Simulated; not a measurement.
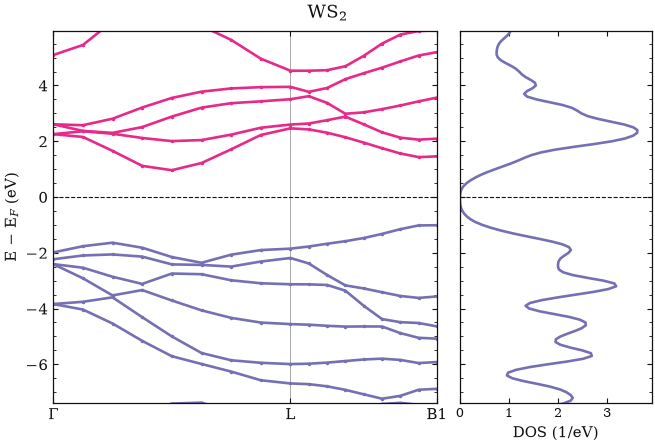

Band structure and density of states. Energies are counted from the Fermi level. The DOS curve is built from the levels of the k mesh with Gaussians 0.55 eV wide, which also blur the band edges; ripples of that width can come from the mesh.

The input:

```yaml
crystal:
  lattice:
    - [1.51584, 0.8751706321, 6.1633333333]
    - [-1.51584, 0.8751706321, 6.1633333333]
    - [0.0, -1.7503412641, 6.1633333333]
  atoms:
    - { symbol: W, position: [0.0, 0.0, 0.0] }
    - { symbol: S, position: [0.581, 0.581, 0.581] }
    - { symbol: S, position: [0.7503, 0.7503, 0.7503] }
kpoints:
  mp_grid: { grid: [10, 10, 10] }
  band_path:
    path: [[0.0, 0.0, 0.0], [0.5, 0.0, 0.0], [0.5, 0.180108636, -0.180108636]]
    npoints: 8
scf:
  occupations: { method: fermi_dirac, width: 0.05 }
hamiltonian:
  xc: pbesol
  pseudopotentials: { kind: all_electron, lapw: { basis_error: 0.002 } }
output:
  forces: true
  stress: true
  eigenvalues: true
```

System: WS₂, space group R3m, 3 atoms in the primitive cell, strain xy of −0.04.

Computed with an electronic-structure code: PBEsol, all-electron LAPW, no spin polarisation, no spin-orbit coupling, 10×10×10 k mesh.

### Is there a gap? Give its size, its kind and where the band edges lie.

A semiconductor. The gap along this path is 1.97 eV and indirect, from the valence-band top at B1 to the conduction-band bottom between Γ and L; the smallest direct gap is 2.45 eV, between L and B1. Points of the k mesh that the path doesn't sample narrow it to 1.09 eV.

### How much do the top valence band and the lowest conduction band disperse along the path?

The top valence band spans 1.3 eV and the lowest conduction band 1.5 eV.

### What are the direct gaps at Γ, B1 and L?

The direct gaps are 4.24 eV at Γ, 2.47 eV at B1 and 4.31 eV at L.

### How many bands meet at the valence-band top?

The top valence level at B1 is a single band, not degenerate (spin aside).

Forces of over 1 eV/Å show positions far from the minimum, so gaps and moduli don't describe the material at rest. Spin-orbit coupling is left out, which matters for W. LDA, GGA and most meta-GGA functionals understate gaps. The cell is at 15 GPa in this functional. Most measured crystals of this composition in the Crystallography Open Database have another space group (No. 194). In reduced coordinates of the cell that was run, L is (0.5, 0, 0) and B1 is (0.5, 0.18, −0.18).

Cost: the PBEsol band structure behind this (3 atoms in its input) took 56 s of wall time on 2 threads of Arm Neoverse V2, with a peak memory of 0.62 GiB. Command: `dft run input.yaml --threads 2 --pin off --max-ram 8192MiB --backend cpu --events-out ev --progress --plain --runs-dir out`. The host was shared, and the program was a development build.
